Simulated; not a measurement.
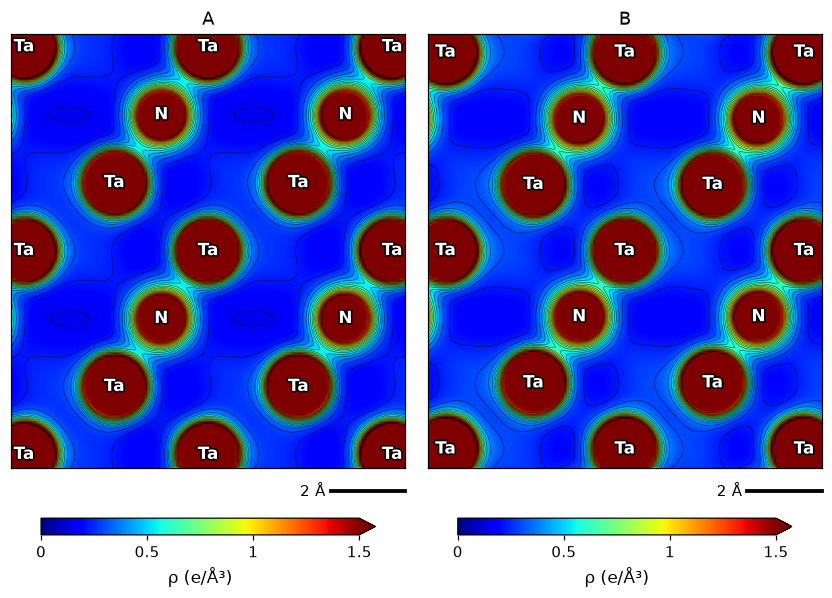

Ta$_{2}$N. The valence electron density of two cells that differ in size, on the (110) plane of each (indices in the axes of the calculation cell), at one length scale and on one colour scale: A has 14.2 Å³ an atom and B 13.1.

Method: Kohn-Sham DFT of a periodic cell, r2SCAN, built-in PAW.

In a PAW calculation such maps are meaningful between the atoms, not at the nuclei.

**What does the compression do to the bonding and the properties?**

From the larger cell to the smaller, the shortest Ta–Ta contact goes from 3.03 to 2.95 Å, and the density at its midpoint from 0.26 to 0.29 e/Å³; Ta–N goes from 2.21 to 2.15 Å, and the density at its midpoint from 0.54 to 0.61 e/Å³; the pressure goes from −15 to 7 GPa.

Timing: of two timed runs behind this (r2SCAN single point; inputs of 3 atoms), the shorter took 4.2 s of wall time and the longer 4.5 s, on 2 threads of AMD EPYC 7R13 (Zen 3). The hosts were shared, so the times are rough. The program was a development build.
